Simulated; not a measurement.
# Single-point calculation, with input and output: SrTiO$_{3}$ (part 1 of 2)

SrTiO$_{3}$ (slab, 15 atoms in the cell), computed with DFT PBE, scalar-relativistic, plane waves, PAW, no spin polarisation.

The structure derives from an entry of the Crystallography Open Database. It belongs to a series of runs on one base structure; here: the film alone at its places in the stack. Figures and captions count atoms from 1; the log counts them from 0 in places.

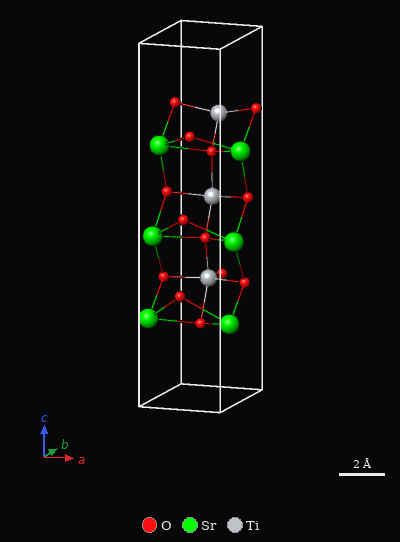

Fig. 1: The structure (ball-and-stick view of the cell of the calculation, with the vacuum cut short, seen slightly off an axis).

### The input
```yaml
crystal:
  lattice:
    - [3.8677060746, 0.0, 0.0]
    - [0.0, 5.469762386, 0.0]
    - [0.0, 0.0, 29.6694192284]
  atoms:
    - { symbol: O, position: [0.5, 0.5020958165, 0.4808307091] }
    - { symbol: O, position: [0.5, 1.0110374916, 0.539443233] }
    - { symbol: Sr, position: [0.0, 0.2228052643, 0.4939745114] }
    - { symbol: Ti, position: [0.5, 0.6903972231, 0.5442782328] }
    - { symbol: O, position: [0.0, 0.5869173951, 0.5453896863] }
    - { symbol: O, position: [0.5, 0.61631761, 0.6084124364] }
    - { symbol: O, position: [0.5, 0.0918562468, 0.654521298] }
    - { symbol: Sr, position: [0.0, 0.3273606978, 0.616902146] }
    - { symbol: Ti, position: [0.5, -0.2196899096, 0.6666753905] }
    - { symbol: O, position: [0.0, -0.3370939641, 0.6735962256] }
    - { symbol: O, position: [0.5, -0.2322282448, 0.7362803572] }
    - { symbol: O, position: [0.5, 0.2444813481, 0.7771586722] }
    - { symbol: Sr, position: [0.0, -0.5144421578, 0.7510235877] }
    - { symbol: Ti, position: [0.5, -0.0656931556, 0.7894753547] }
    - { symbol: O, position: [0.0, -0.1439838289, 0.8042216961] }
basis:
  ecutwfc: 420
kpoints:
  mp_grid: { grid: [7, 5, 1] }
hamiltonian:
  xc: pbe
scf:
  occupations: { method: gaussian, width: 0.05 }
output:
  forces: true
  stress: true
  eigenvalues: true
  write_density: true
  write_potential: true
  elf: true
  volumetric_format: npy
efield:
  axis: 3
  dipole_correction: true
  ramp_width: 0.04
```

Launched with:
```bash
dft run input.yaml --threads 4 --pin off --max-ram 10240MiB --backend cpu --events-out ev --progress --plain --runs-dir out
```

### Log
```
Engine: dft, x86_64-unknown-linux-gnu
Pseudopotentials: kind: paw
Pseudopotential: O, paw, valence charge 6, recommended cutoff 420 eV (normal), O.paw
Pseudopotential: Sr, paw, valence charge 10, recommended cutoff 420 eV (normal), Sr.paw
Pseudopotential: Ti, paw, valence charge 12, recommended cutoff 420 eV (normal), Ti.paw
Functional definition: PBE
  parameter kappa = 0.804
  parameter beta = 0.06672455060314922
  exchange = pbe_x(kappa = kappa, mu = beta*pi^2/3)
  correlation = pbe_c(beta = beta)
Crystal: 15 atoms, lattice volume = 627.669 Å³
Basis set: ecut = 420 eV, 12265 PW (Γ), exchange–correlation on 54×80×400 points (8 copies of the dense FFT grid, shifted against one another)
Bands: 75, of which v1, the nominal top of the filled ones, is band 60 counted from 1 (59 counted from 0)
Symmetry: 2 space group operations
Space group: Pm (ITA 6), of the structure as read, at distance tolerance 8.6e-5 Å
k-points: 12 of 35 (time reversal used)
Non-local potential: O, projectors of the file, l = 0: 2, l = 1: 2, l = 2: 1
Non-local potential: Sr, projectors of the file, l = 0: 3, l = 1: 2, l = 2: 2
Non-local potential: Ti, projectors of the file, l = 0: 3, l = 1: 2, l = 2: 3, l = 3: 1
PAW form: soft (Blöchl's): semilocal exchange-correlation on the pseudo side does not see the compensation charge
PAW one-centre angular grid: O, 110 points (default); XC on 64 Gauss nodes
PAW one-centre angular grid: Sr, 110 points (default); XC on 64 Gauss nodes
PAW one-centre angular grid: Ti, 590 points (default); XC on 64 Gauss nodes
Initial density: superposition of atomic densities (neutral atoms: chi_scale 0, normalization atom), corrected by the library's trained network
Initial wavefunctions: pseudopotential atomic-orbital guess
Functional: x = pbe(κ = 0.804, μ = 0.2195149727645171), c = pbe(β = 0.06672455060314922)
SCF iter   1: F=—  HF=-23259.758281 eV  |F-HF|=—  |Δ(HF+E_count)|=         —  Δρ=3.12e-3  dr2=4.86e-1  ethr=1.77e-3  p=-0.006 e·Å  D=-1.70e-3 V/Å  ΔV_dip=0.05 eV  dr2_dipole=2.08e-1  V_vac-E_F(+/−)=3.77/3.72 eV  ⟨swp⟩=8.6  Hψ=4618  notcnv=0  defer=4
efield: sawtooth ramp at fractional position 0.1225 (placed from the atoms, in the widest stretch of the axis that holds none; the zero of the levels goes with the place), width 0.0400; the density the first Hamiltonian is built on has a dipole p = -0.006 e·Å; the dipole correction subtracts the counter field D = -1.70e-3 V/Å, which shifts the + side's vacuum level by +0.05 eV against the − side's; the planar-averaged density in the ramp window peaks in size at 1.7e-6 e/Å³
preconditioner: auto → Resta (q_TF=auto, 2.071 Å⁻¹)  ε∞=2.5  [insulator: Δε(μ)=1.649 eV  Ē_g=11.477 eV  σ=0.050 eV  W_gap=1.00  n_scr=98 (ndim 8)  ℏωp=14.1 eV  f_vac=0.608  D(μ)=0.00/eV (n_scr^D=0)  ε∞_Penn≈2.5  vacuum switching on, ρ_ref=9.6e-3 e/Å³]
SCF iter   2: F=—  HF=-23260.100469 eV  |F-HF|=—  |Δ(HF+E_count)|=   3.42e-1  Δρ=5.45e-2  dr2=9.80e1  ethr=4.05e-4  p=0.251 e·Å  D=7.24e-2 V/Å  ΔV_dip=-2.15 eV  dr2_dipole=3.74e1  V_vac-E_F(+/−)=2.51/4.66 eV  ⟨swp⟩=3.0  Hψ=1550  notcnv=0  defer=95  recentre
preconditioner: auto → LDOS  [metal: Δε(μ)=0.013 eV  Ē_g=11.163 eV  σ=0.050 eV  W_gap=0.15  n_scr=98 (ndim 8)  ℏωp=14.1 eV  f_vac=0.608  D(μ)=9.46/eV (n_scr^D=42)  β→1.0]
SCF iter   3: F=—  HF=-23259.759797 eV  |F-HF|=—  |Δ(HF+E_count)|=   3.41e-1  Δρ=3.07e-3  dr2=4.72e-1  ethr=4.05e-4  p=0.000 e·Å  D=1.17e-4 V/Å  ΔV_dip=-0.00 eV  dr2_dipole=2.01e-1  V_vac-E_F(+/−)=3.74/3.74 eV  ⟨swp⟩=3.0  Hψ=1512  notcnv=0  defer=66
SCF iter   4: F=—  HF=-23259.742647 eV  |F-HF|=—  |Δ(HF+E_count)|=   1.71e-2  Δρ=2.84e-3  dr2=4.03e-1  ethr=3.93e-4  p=0.018 e·Å  D=5.10e-3 V/Å  ΔV_dip=-0.15 eV  dr2_dipole=1.74e-1  V_vac-E_F(+/−)=3.67/3.82 eV  ⟨swp⟩=1.0  Hψ=1044  notcnv=0  defer=80
SCF iter   5: F=—  HF=-23259.720543 eV  |F-HF|=—  |Δ(HF+E_count)|=   2.21e-2  Δρ=2.45e-3  dr2=3.26e-1  ethr=3.36e-4  p=0.045 e·Å  D=1.31e-2 V/Å  ΔV_dip=-0.39 eV  dr2_dipole=1.41e-1  V_vac-E_F(+/−)=3.52/3.91 eV  ⟨swp⟩=1.8  Hψ=796  notcnv=0  defer=84
SCF iter   6: F=—  HF=-23259.675568 eV  |F-HF|=—  |Δ(HF+E_count)|=   4.50e-2  Δρ=2.31e-3  dr2=1.75e-1  ethr=2.71e-4  p=0.122 e·Å  D=3.50e-2 V/Å  ΔV_dip=-1.04 eV  dr2_dipole=6.84e-2  V_vac-E_F(+/−)=3.14/4.18 eV  ⟨swp⟩=2.7  Hψ=1051  notcnv=0  defer=87
SCF iter   7: F=—  HF=-23259.678568 eV  |F-HF|=—  |Δ(HF+E_count)|=   3.00e-3  Δρ=2.23e-3  dr2=1.87e-1  ethr=1.46e-4  p=0.116 e·Å  D=3.36e-2 V/Å  ΔV_dip=-1.00 eV  dr2_dipole=7.50e-2  V_vac-E_F(+/−)=3.15/4.15 eV  ⟨swp⟩=1.2  Hψ=968  notcnv=0  defer=109
SCF iter   8: F=—  HF=-23259.671866 eV  |F-HF|=—  |Δ(HF+E_count)|=   6.70e-3  Δρ=2.21e-3  dr2=1.68e-1  ethr=1.46e-4  p=0.129 e·Å  D=3.73e-2 V/Å  ΔV_dip=-1.11 eV  dr2_dipole=6.53e-2  V_vac-E_F(+/−)=3.08/4.18 eV  ⟨swp⟩=1.1  Hψ=789  notcnv=0  defer=109
SCF iter   9: F=—  HF=-23259.657810 eV  |F-HF|=—  |Δ(HF+E_count)|=   1.41e-2  Δρ=1.86e-3  dr2=1.18e-1  ethr=1.40e-4  p=0.154 e·Å  D=4.44e-2 V/Å  ΔV_dip=-1.32 eV  dr2_dipole=4.53e-2  V_vac-E_F(+/−)=2.95/4.27 eV  ⟨swp⟩=2.0  Hψ=811  notcnv=0  defer=109
SCF iter  10: F=—  HF=-23259.642767 eV  |F-HF|=—  |Δ(HF+E_count)|=   1.50e-2  Δρ=1.32e-3  dr2=5.96e-2  ethr=9.81e-5  p=0.186 e·Å  D=5.36e-2 V/Å  ΔV_dip=-1.59 eV  dr2_dipole=2.31e-2  V_vac-E_F(+/−)=2.81/4.40 eV  ⟨swp⟩=1.3  Hψ=1050  notcnv=0  defer=107
SCF iter  11: F=—  HF=-23259.652736 eV  |F-HF|=—  |Δ(HF+E_count)|=   9.97e-3  Δρ=9.73e-3  dr2=3.34e0  ethr=4.97e-5  p=0.252 e·Å  D=7.25e-2 V/Å  ΔV_dip=-2.15 eV  dr2_dipole=1.35e0  V_vac-E_F(+/−)=2.50/4.65 eV  ⟨swp⟩=3.0  Hψ=1195  notcnv=0  defer=107  recentre
SCF iter  12: F=—  HF=-23259.633151 eV  |F-HF|=—  |Δ(HF+E_count)|=   1.96e-2  Δρ=7.15e-4  dr2=1.79e-2  ethr=4.97e-5  p=0.217 e·Å  D=6.25e-2 V/Å  ΔV_dip=-1.85 eV  dr2_dipole=7.02e-3  V_vac-E_F(+/−)=2.67/4.53 eV  ⟨swp⟩=1.2  Hψ=1049  notcnv=0  defer=102
SCF iter  13: F=—  HF=-23259.669028 eV  |F-HF|=—  |Δ(HF+E_count)|=   3.59e-2  Δρ=1.42e-2  dr2=7.11e0  ethr=1.49e-5  p=0.256 e·Å  D=7.38e-2 V/Å  ΔV_dip=-2.19 eV  dr2_dipole=2.86e0  V_vac-E_F(+/−)=2.47/4.67 eV  ⟨swp⟩=2.0  Hψ=1197  notcnv=0  defer=102  recentre
SCF iter  14: F=—  HF=-23259.642225 eV  |F-HF|=—  |Δ(HF+E_count)|=   2.68e-2  Δρ=6.32e-3  dr2=1.38e0  ethr=1.49e-5  p=0.246 e·Å  D=7.11e-2 V/Å  ΔV_dip=-2.11 eV  dr2_dipole=5.58e-1  V_vac-E_F(+/−)=2.53/4.64 eV  ⟨swp⟩=1.4  Hψ=1053  notcnv=0  defer=95
SCF iter  15: F=—  HF=-23259.634017 eV  |F-HF|=—  |Δ(HF+E_count)|=   8.21e-3  Δρ=7.37e-4  dr2=2.18e-2  ethr=1.49e-5  p=0.212 e·Å  D=6.12e-2 V/Å  ΔV_dip=-1.81 eV  dr2_dipole=8.84e-3  V_vac-E_F(+/−)=2.70/4.51 eV  ⟨swp⟩=2.0  Hψ=1173  notcnv=0  defer=95
SCF iter  16: F=—  HF=-23259.634914 eV  |F-HF|=—  |Δ(HF+E_count)|=   8.97e-4  Δρ=3.11e-3  dr2=3.37e-1  ethr=1.49e-5  p=0.242 e·Å  D=6.98e-2 V/Å  ΔV_dip=-2.07 eV  dr2_dipole=1.37e-1  V_vac-E_F(+/−)=2.55/4.62 eV  ⟨swp⟩=1.2  Hψ=1047  notcnv=0  defer=95  recentre
SCF iter  17: F=—  HF=-23259.646311 eV  |F-HF|=—  |Δ(HF+E_count)|=   1.14e-2  Δρ=7.79e-3  dr2=2.11e0  ethr=1.49e-5  p=0.249 e·Å  D=7.16e-2 V/Å  ΔV_dip=-2.13 eV  dr2_dipole=8.51e-1  V_vac-E_F(+/−)=2.52/4.64 eV  ⟨swp⟩=1.0  Hψ=805  notcnv=0  defer=95
SCF iter  18: F=—  HF=-23259.631798 eV  |F-HF|=—  |Δ(HF+E_count)|=   1.45e-2  Δρ=5.05e-4  dr2=9.88e-3  ethr=1.49e-5  p=0.223 e·Å  D=6.43e-2 V/Å  ΔV_dip=-1.91 eV  dr2_dipole=3.97e-3  V_vac-E_F(+/−)=2.65/4.55 eV  ⟨swp⟩=2.0  Hψ=996  notcnv=0  defer=95
SCF iter  19: F=—  HF=-23259.632329 eV  |F-HF|=—  |Δ(HF+E_count)|=   5.31e-4  Δρ=1.50e-3  dr2=7.90e-2  ethr=8.23e-6  p=0.238 e·Å  D=6.85e-2 V/Å  ΔV_dip=-2.03 eV  dr2_dipole=3.23e-2  V_vac-E_F(+/−)=2.57/4.61 eV  ⟨swp⟩=1.0  Hψ=1044  notcnv=0  defer=95  recentre
SCF iter  20: F=—  HF=-23259.631186 eV  |F-HF|=—  |Δ(HF+E_count)|=   1.14e-3  Δρ=4.02e-4  dr2=5.32e-3  ethr=8.23e-6  p=0.233 e·Å  D=6.72e-2 V/Å  ΔV_dip=-1.99 eV  dr2_dipole=2.16e-3  V_vac-E_F(+/−)=2.60/4.59 eV  ⟨swp⟩=1.0  Hψ=805  notcnv=0  defer=95
SCF iter  21: F=—  HF=-23259.631113 eV  |F-HF|=—  |Δ(HF+E_count)|=   7.33e-5  Δρ=2.64e-4  dr2=2.29e-3  ethr=4.43e-6  p=0.232 e·Å  D=6.69e-2 V/Å  ΔV_dip=-1.98 eV  dr2_dipole=9.25e-4  V_vac-E_F(+/−)=2.60/4.59 eV  ⟨swp⟩=1.0  Hψ=805  notcnv=0  defer=95
SCF iter  22: F=—  HF=-23259.631087 eV  |F-HF|=—  |Δ(HF+E_count)|=   2.59e-5  Δρ=1.85e-4  dr2=1.00e-3  ethr=1.91e-6  p=0.231 e·Å  D=6.67e-2 V/Å  ΔV_dip=-1.98 eV  dr2_dipole=3.93e-4  V_vac-E_F(+/−)=2.61/4.59 eV  ⟨swp⟩=1.0  Hψ=805  notcnv=0  defer=95
SCF iter  23: F=—  HF=-23259.631047 eV  |F-HF|=—  |Δ(HF+E_count)|=   3.98e-5  Δρ=3.54e-5  dr2=2.86e-5  ethr=8.34e-7  p=0.230 e·Å  D=6.64e-2 V/Å  ΔV_dip=-1.97 eV  dr2_dipole=1.07e-5  V_vac-E_F(+/−)=2.61/4.58 eV  ⟨swp⟩=1.0  Hψ=805  notcnv=0  defer=95
SCF iter  24: F=—  HF=-23259.630391 eV  |F-HF|=—  |Δ(HF+E_count)|=   6.56e-4  Δρ=4.42e-5  dr2=7.19e-5  ethr=2.38e-8  p=0.230 e·Å  D=6.62e-2 V/Å  ΔV_dip=-1.96 eV  dr2_dipole=2.95e-5  V_vac-E_F(+/−)=2.62/4.58 eV  ⟨swp⟩=2.0  Hψ=1426  notcnv=0  defer=95
SCF iter  25: F=—  HF=-23259.630391 eV  |F-HF|=—  |Δ(HF+E_count)|=   2.01e-7  Δρ=3.32e-5  dr2=4.06e-5  ethr=2.38e-8  p=0.230 e·Å  D=6.62e-2 V/Å  ΔV_dip=-1.96 eV  dr2_dipole=1.67e-5  V_vac-E_F(+/−)=2.61/4.58 eV  ⟨swp⟩=1.0  Hψ=805  notcnv=0  defer=95
SCF iter  26: F=—  HF=-23259.630390 eV  |F-HF|=—  |Δ(HF+E_count)|=   8.52e-7  Δρ=6.23e-6  dr2=1.18e-6  ethr=2.38e-8  p=0.230 e·Å  D=6.63e-2 V/Å  ΔV_dip=-1.97 eV  dr2_dipole=4.75e-7  V_vac-E_F(+/−)=2.61/4.58 eV  ⟨swp⟩=1.0  Hψ=805  notcnv=0  defer=95
SCF iter  27: F=-23259.630390 eV  HF=-23259.630390 eV  |F-HF|=1.10e-7  |Δ(HF+E_count)|=   9.13e-8  Δρ=1.64e-6  dr2=2.98e-8  ethr=8.33e-11  p=0.230 e·Å  D=6.63e-2 V/Å  ΔV_dip=-1.97 eV  dr2_dipole=4.97e-9  V_vac-E_F(+/−)=2.61/4.58 eV  ⟨swp⟩=22.9  Hψ=8922  notcnv=0
SCF 1 converged in 27 iterations: F = -23259.630390 eV  dr2 = 2.98e-8
  greatest PAW one-centre occupation: 0.999 electrons in one spin orbital (limit 2), on the Ti atom at site 3 (counted from 0), in its partial waves of l = 0
```

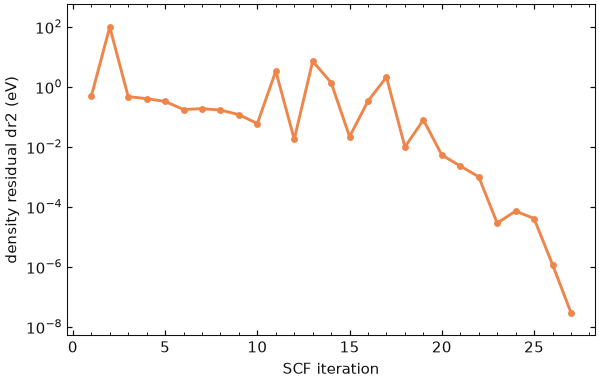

Fig. 2: Convergence of the self-consistent field: density residual dr2 against the SCF iteration. The residual falls unevenly and jumps up by a factor of two or more 7 times on the way down.

Cost: a run of the PBE single point behind this (15 atoms in its input) took 37 s (wall time) on 4 threads of Intel Xeon Platinum 8375C (Ice Lake), with a peak memory of 1.5 GiB. The host was shared, so the time is rough. The program was a development build.
